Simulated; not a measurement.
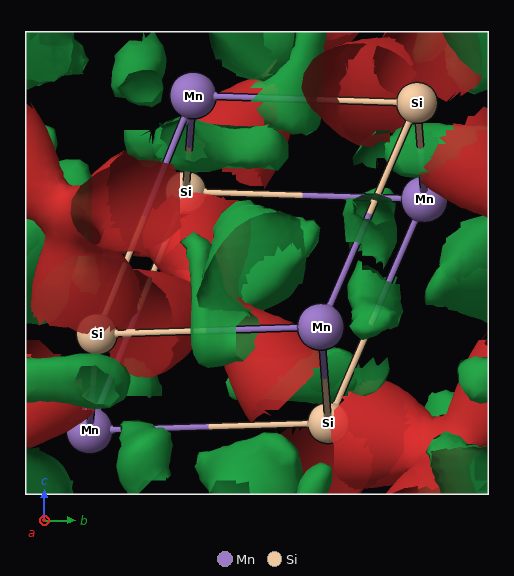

MnSi. Deformation density (self-consistent density less superposed neutral spherical atoms): green surfaces at +0.04 and red ones at −0.04 e/Å³, in the conventional cell seen along the a axis (the regions close to the nuclei are left out). Cores are masked to 0.9 Å (Mn) and 0.8 Å (Si).

Space group P2_13; the calculation finds a residual pressure of about −4 GPa at this fixed cell; spin-polarised. Net moment 4.0 μB in the 8-atom cell of the calculation; not all magnetic orders were tried.

Level of theory: DFT PBE, scalar-relativistic, plane waves, PAW.

The plotted fields are those of the smooth pseudo-waves, so they aren't physical inside the PAW spheres.

Q: Read the map: where is density gained and where lost?

A: Mn–Si (2.30 Å): Δρ is +0.08 e/Å³ at the midpoint.
Mn–Mn (2.79 Å): Δρ is +0.02 e/Å³ at the midpoint.
Over the whole cell, outside the masked cores, the largest gain, 0.09 e/Å³, lies 1.0 Å from a manganese nucleus and 1.3 Å from a silicon one, and the largest loss lies at the edge of the masked core of Si.
The rearranged charge, half the integral of |Δρ|, is about 0.18 e an atom.
Bader charges: Mn +0.07 and Si −0.07 e. Among metals such charges hang on how the charge between the atoms is shared out.

Cost of the run: 2.8 min on 2 threads of Arm Neoverse N1, with other jobs on the host, peak memory 0.59 GiB.
